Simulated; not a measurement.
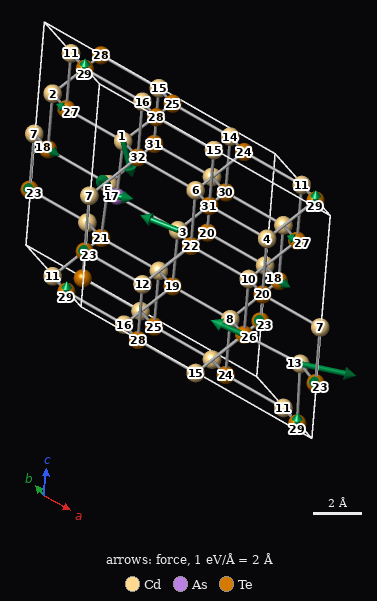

Starting geometry of a defect cell of composition Cd₁₆Te₁₅As with the computed forces as green arrows. Style: ball-and-stick. Shown: the cell of the calculation (origin shifted), slightly off an axis.

Case: As on a Te site (c), charge +0, atoms relaxed at the host's cell.

Method: DFT LDA, scalar-relativistic, plane waves, PAW. (plane-wave cutoff 420 eV; k-point mesh 2 × 2 × 2; occupations gaussian; smearing width 0.01 eV; mesh shifted by (0.5, 0.5, 0.5); collinear spin; atoms relaxed in a fixed cell; force threshold 0.025 eV/Å; at most 45 steps)

Q: Is this structure relaxed? If not, where do the atoms go?

A: It isn't relaxed: the largest force vector, on a Cd atom, is 1.20 eV/Å. The final displacements follow the starting forces only in part (cosine between the two patterns 0.82). The largest moves, 0.23 Å, are those of Cd atoms. Largest moves by element: Cd 0.23 Å, As 0.12 Å, Te 0.04 Å. The lattice vectors keep their values. Among the contacts that change: As–Cd 2.926 → 2.572 Å, As–Cd 2.775 → 2.572 Å, Cd–Te 2.641 → 2.813 Å, Cd–Te 2.914 → 2.815 Å. Bond angles that change, for instance: As–Cd–Te 105.2° → 113.3°, As–Cd–Te 107.4° → 113.3°, Te–Cd–Te 111.1° → 105.3°. Over 3 geometry steps the energy falls by 0.464 eV per cell of the calculation. Largest force component: 0.83 eV/Å at the start, 0.0029 eV/Å at the end. Cost: 13 min on 4 threads of Intel(R) Xeon(R) Processor @ 2.70GHz (shared host), peak memory 6.5 GiB.
